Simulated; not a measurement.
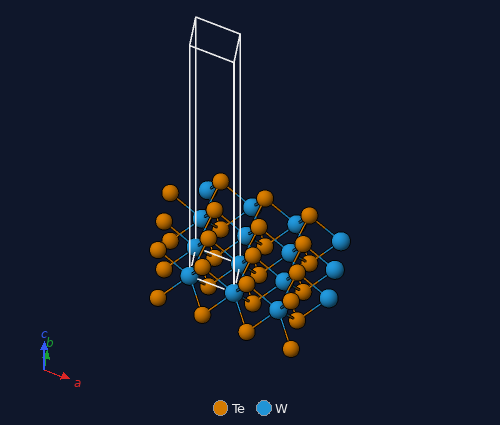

Te2W (space group P-6m2, No. 187). Coordinates: coordinates from a relaxation with the program, DFT, r2SCAN+rVV10, plane waves, PAW.

Bonds are taken as Te–W below 3.1 Å. The graph is simplified in the usual way: terminal and isolated atoms are pruned, two-connected atoms become edges.

> What kind of net remains, and which atoms are its nodes?

A binodal (3,6)-connected, two-periodic (layers) net: Te is a 3-connected node; W is a 6-connected node, in the ratio 2:1.

> Name the underlying net.

It is the net of the trigonal-prismatic layers of 2H-MoS2.

> How do the layers lie?

The layers lie parallel to (001).

> Give the first five terms of the coordination sequence (nodes one, two, three … edges away).

Te: 3, 13, 9, 24, 15; W: 6, 6, 18, 12, 30.

Cost: the r2SCAN+rVV10 relaxation behind this (3 atoms in its input) took 77 s of wall time on 2 threads of Arm Neoverse V2, with a peak memory of 1.1 GiB. The host was shared with other jobs. The program was a development build.
